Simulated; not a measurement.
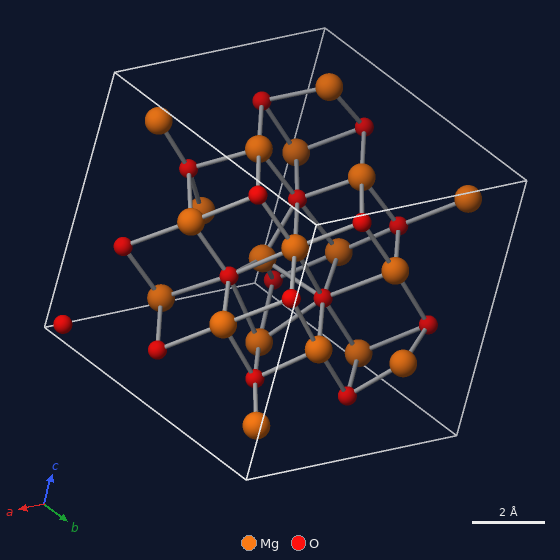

The image is a ball-and-stick drawing of a crystal, viewed from a general direction. The supercell is outlined; an atom on or near a face, edge or corner is repeated at each equivalent position. The host is MgO, in a cell of 32 sites, and the cell is neutral.

### Which defect is modelled here, and what are its neighbours?

An interstitial magnesium atom. It is bonded to four O at about 1.9 to 2.1 Å.

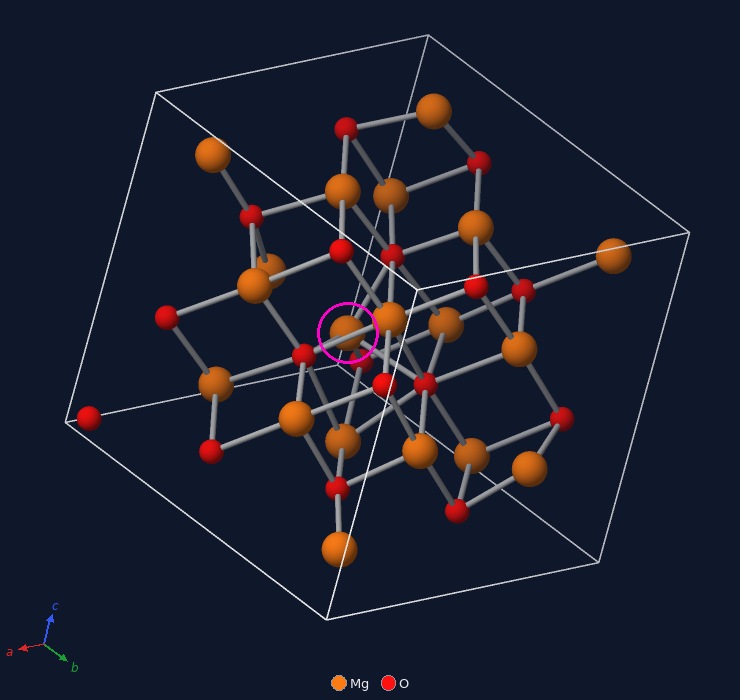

The same cell with a ring at the defect's site.

The atoms were relaxed in the host's cell with DFT PBE, scalar-relativistic, plane waves, PAW.

Cost: the PBE relaxation behind this (33 atoms in its input) needed 62 s (wall time) on 4 threads of Intel Xeon Platinum 8488C (Sapphire Rapids), with a peak memory of 1.2 GiB. The machine was shared, and the program was a development build.
